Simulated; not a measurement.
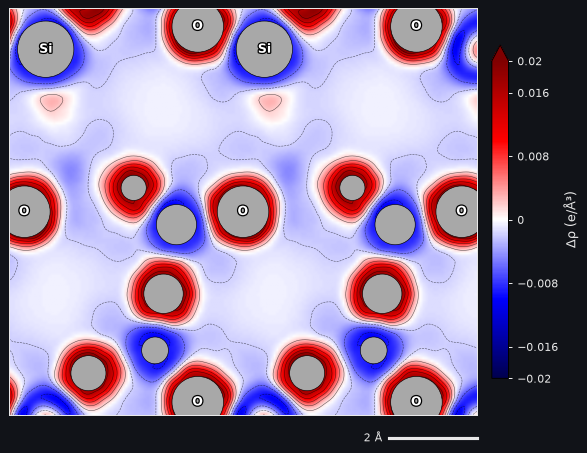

SiO$_{2}$. Difference of the valence pseudo-densities of two functionals at the same geometry, on the (011) plane of the calculation cell: PBE less LDA.

Space group P4₁2₁2.

Both computed with an electronic-structure code (plane waves, PAW), on the same k-point mesh. Grey discs cover the atomic cores.

**Where does the change of functional move the electrons?**

Against LDA, PBE gives more density around O (+0.009 e/Å³ on average at 0.7 Å from the nucleus).

Of two timed runs behind this (inputs of 12 atoms), the shorter took 11 s of wall time and the longer 15 s, on 4 threads of Intel Xeon 6975P-C (Granite Rapids). The hosts were shared, and the program was a development build.
